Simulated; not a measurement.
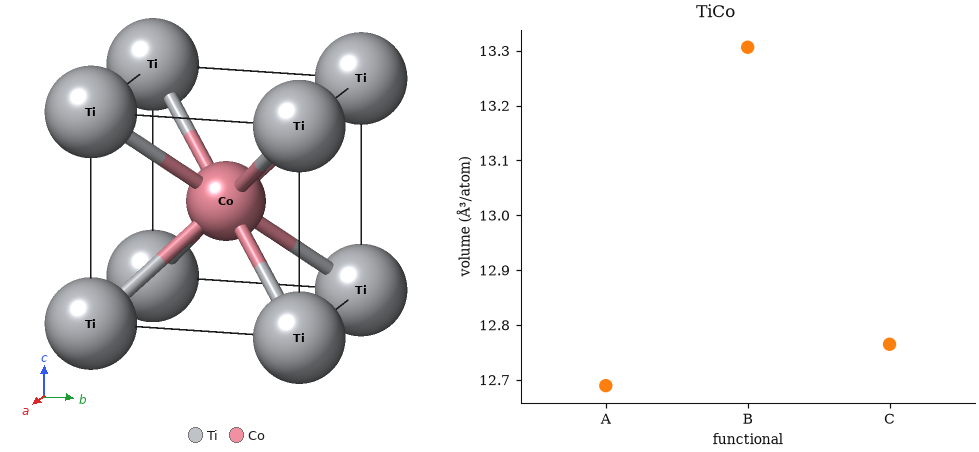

Plotted: volume by functional for TiCo, space group Pm-3m (No. 221). The labels are replaced by letters. In alphabetical order the cases are: PBE; PBE+D3(BJ); PBEsol. The conventional cell is drawn beside the plot.

The cell holds 2 atoms.

How it was computed, with an electronic-structure code: volume and cell lengths of one structure relaxed by several density functionals; plane waves with PAW datasets, Γ-centred k mesh. All runs: collinear spin. The state reached is ferromagnetic.

```
       setting     value
   occupations  Gaussian
smearing width    0.1 eV
```

The space group named is that of the starting cell.

Question: Which letter stands for which functional?

Answer: A: PBEsol (12.7 Å³/atom); B: PBE (13.3 Å³/atom); C: PBE+D3(BJ) (12.8 Å³/atom).

Run times: 3 of the runs behind this (inputs of 2 atoms) took 14 to 45 s of wall time each, on one thread of AMD EPYC 9R45 (Zen 5) or Arm Neoverse N1. The hosts were shared, and the program was a development build.
